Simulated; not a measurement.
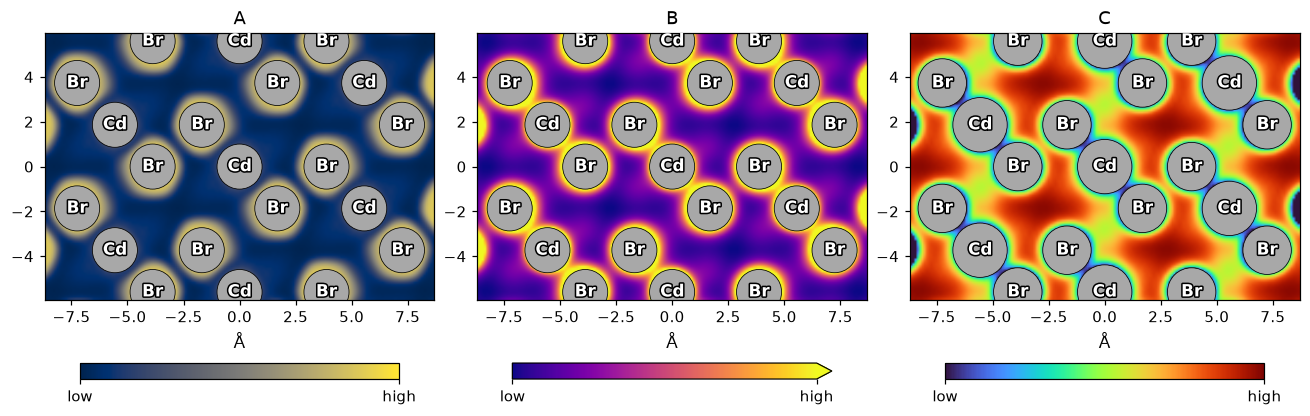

CdBr2: 3 fields on the (110) plane of the conventional cell, with unlabelled colour scales. Grey discs cover the atomic cores.

Space group R-3m; computed pressure about 60 GPa in this cell.

The calculation used DFT r2SCAN, scalar-relativistic, plane waves, PAW.

> Which field does each panel show? The fields are: electron localisation function, electrostatic potential energy of an electron and valence pseudo-density.

Panel A: electron localisation function. Panel B: valence pseudo-density. Panel C: electrostatic potential energy of an electron (low next to the atoms, rising into the space between them). From the grid: Cd–Br (2.51 Å): ρ is about 0.46 e/Å³ halfway; the ELF is about 0.30 at the midpoint and 0.15 at its lowest between the atoms: no shared electron pair shows on this line.

Timing: the run behind this (3 atoms in its input) took 4.2 min on one thread of Arm Neoverse V1, with a peak memory of 0.62 GiB. The host was shared with other jobs. The program was a development build.
